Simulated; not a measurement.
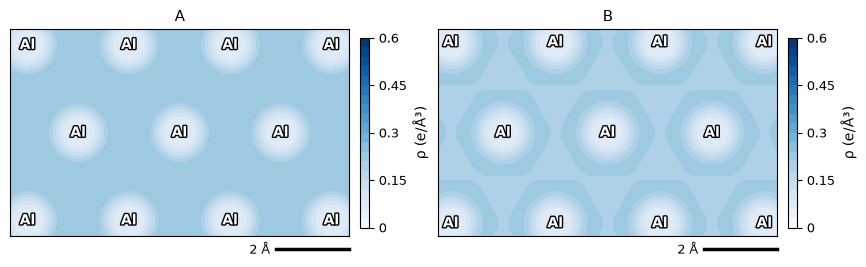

Al. The valence charge density (pseudo) of two cells that differ in size, on the (100) plane of each (indices in the axes of the calculation cell), at one length scale and on one colour scale: B has 16.2 Å³ an atom and A 14.7.

These are results of DFT PBEsol, scalar-relativistic, plane waves, PAW, not measurements.

The density is the valence pseudo-density of a PAW calculation; it isn't the true density close to the nuclei.

The larger cell:

```
Al
1.0
     0.00000    2.00779    2.00779
     2.00779    0.00000    2.00779
     2.00779    2.00779    0.00000
Al
1
Direct
  0.00000 0.00000 0.00000
```

The smaller cell: a = 2.752 Å, b = 2.752 Å, c = 2.752 Å, α = 60.00°, β = 60.00°, γ = 60.00°.

Question: What changes from the larger cell to the smaller?

Answer: From the larger cell to the smaller, the shortest Al–Al contact goes from 2.84 to 2.75 Å, and the density at its midpoint from 0.21 to 0.23 e/Å³; the pressure goes from 0.0 to 9 GPa.

Of two timed runs behind this (PBEsol single point), the shorter took 2.2 s of wall time and the longer 7.3 s, on one thread of Arm Neoverse V1. The hosts were shared, and the program was a development build.
